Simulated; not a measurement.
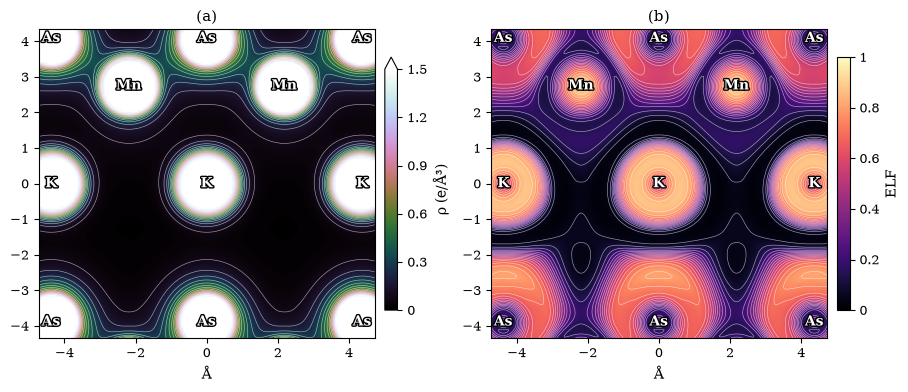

Figure 1: KMnAs. (a) valence electron density; (b) ELF on the (010) plane of the conventional cell.

Space group P4/nmm; a structure from a database of computed crystals, not necessarily the ambient phase; the SCF solution may not be the lowest one; the program warned that another magnetic order may lie lower; spin-polarised.

All numbers below come from an electronic-structure code, DFT PBE, scalar-relativistic, plane waves, PAW.

Read the bonding off the picture.

- The section cuts through K, Mn and As sites.
- Mn–As (2.56 Å): the density is about 0.37 e/Å³ at the midpoint; the ELF is about 0.50 at the midpoint.
- K–Mn (3.51 Å): ρ at the midpoint is about 0.06 e/Å³; the ELF is about 0.10 at the midpoint: no shared electron pair shows on this line.
- K–As (3.89 Å): the density is about 0.05 e/Å³ at the midpoint, with its minimum of 0.04 e/Å³ about 1.7 Å from K; the ELF peaks at about 0.80 in the valence shell of As, 1.3 Å from its nucleus, and drops to about 0.05 between the two atoms: no shared electron pair shows on this line.
- Between the atoms the lowest density in this plane is 0.01 e/Å³.
- The features right at K and Mn lie inside the PAW spheres, where the map follows smoothed inner orbitals and isn't to be read closely.

The PBE relaxation behind this (6 atoms in its input) took 2.2 min of wall time on 2 threads of Arm Neoverse V1, with a peak memory of 0.89 GiB. The command was `dft run input.yaml --threads 2 --pin off --max-ram 5120MiB --backend cpu --events-out ev --progress --plain --runs-dir out`. The host was shared, so the time is rough. The program was a development build.
